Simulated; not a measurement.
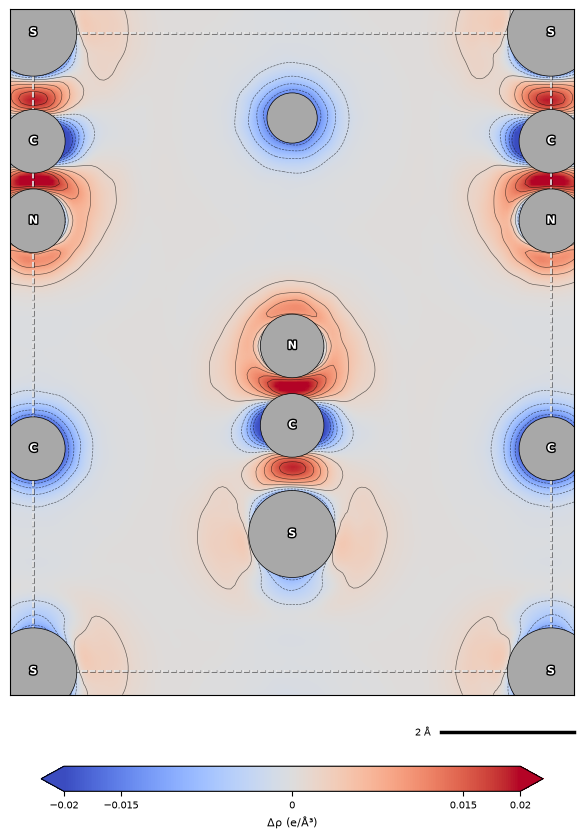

KCSN. Difference of the valence pseudo-densities of two functionals at the same geometry, on the (110) plane of the calculation cell: one of PBE and r2SCAN less the other.

Both computed with an electronic-structure code (plane waves, PAW), on the same k-point mesh. Grey discs cover the atomic cores.

```
K C S N
1.0
     6.84992    0.00000    0.00000
     0.00000    6.70334    0.00000
     0.00000    0.00000    7.76654
K C S N
4 4 4 4
Direct
  0.80124 0.75000 0.50000
  0.19876 0.25000 0.00000
  0.19876 0.25000 0.50000
  0.80124 0.75000 0.00000
  0.23169 0.71278 0.75000
  0.23169 0.78722 0.25000
  0.76831 0.28722 0.25000
  0.76831 0.21278 0.75000
  0.39518 0.88967 0.75000
  0.39518 0.61033 0.25000
  0.60482 0.38967 0.75000
  0.60482 0.11033 0.25000
  0.88829 0.08376 0.75000
  0.88829 0.41624 0.25000
  0.11171 0.58376 0.75000
  0.11171 0.91624 0.25000
```

### Which was subtracted from which, and what does the map show?

It is r2SCAN less PBE. Against PBE, r2SCAN gives more density around N (+0.008 e/Å³ on average at 0.8 Å from the nucleus) and a change of +0.024 e/Å³ at the midpoint of C–N and +0.012 e/Å³ at the midpoint of C–S.

Cost: of two timed runs behind this (inputs of 16 atoms), the shorter needed 48 s of wall time and the longer 98 s, on one thread of Intel Xeon Platinum 8259CL (Skylake/Cascade Lake). The hosts were shared, so the times are rough. The program was a development build.
